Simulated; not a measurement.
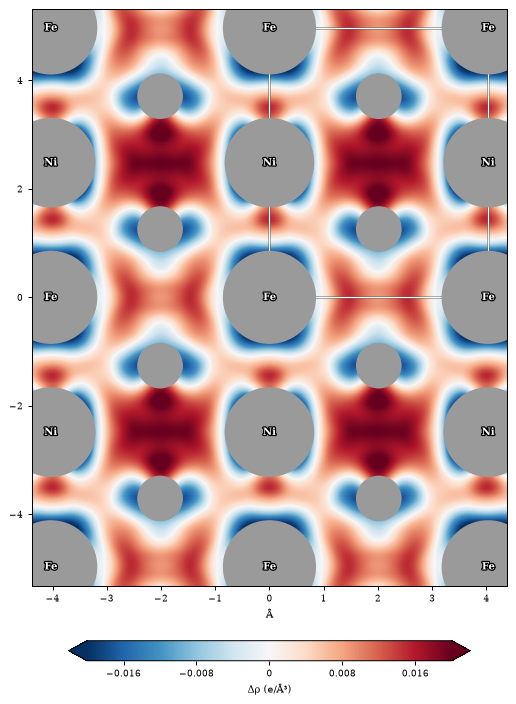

*FeNi3. Density of the crystal less the sum of free-atom densities: a map on the (001) plane of the conventional cell, with grey discs over the atomic cores. Cores are masked to 0.9 Å (Fe) and 0.8 Å (Ni).*

Space group Pmmn; the calculation finds a residual pressure of about −4 GPa at this fixed cell; spin-polarised. Net moment 9.0 μB in the 8-atom cell of the calculation; other magnetic orders weren't tried. The cell comes from a database of computed structures, not from a measurement.

Method: DFT PBEsol, scalar-relativistic, plane waves, PAW.

In a PAW calculation such maps are meaningful between the atoms, not at the nuclei.

```
CELL_PARAMETERS angstrom
4.03322 0.00000 0.00000
0.00000 4.96868 0.00000
0.00000 0.00000 4.31293
ATOMIC_POSITIONS crystal
Fe 0.50000 0.00000 0.16725
Fe 0.00000 0.50000 0.83275
Ni 0.00000 0.00000 0.82767
Ni 0.50000 0.50000 0.17233
Ni 0.50000 0.24655 0.66786
Ni 0.00000 0.74655 0.33214
Ni 0.00000 0.25345 0.33214
Ni 0.50000 0.75345 0.66786
```

Question: What does the deformation density say about the bonding?

Answer: Ni–Ni (2.45 Å): Δρ is +0.016 e/Å³ at the midpoint (this contact isn't in the plane drawn).
- Fe–Ni (2.48 Å): Δρ is +0.016 e/Å³ at the midpoint.
- Over the whole cell, outside the masked cores, the largest gain, 0.03 e/Å³, lies 1.0 Å from a nickel nucleus and 1.5 Å from an iron one, and the largest loss lies at the edge of the masked core of Fe.
- The rearranged charge, half the integral of |Δρ|, is about 0.06 e an atom.
- Bader charges: Fe +0.39 and Ni −0.13 e. Among metals such charges hang on how the charge between the atoms is shared out.

The run took 6.2 min on 2 threads of Arm Neoverse N1, on a shared host, peak memory 1.6 GiB.
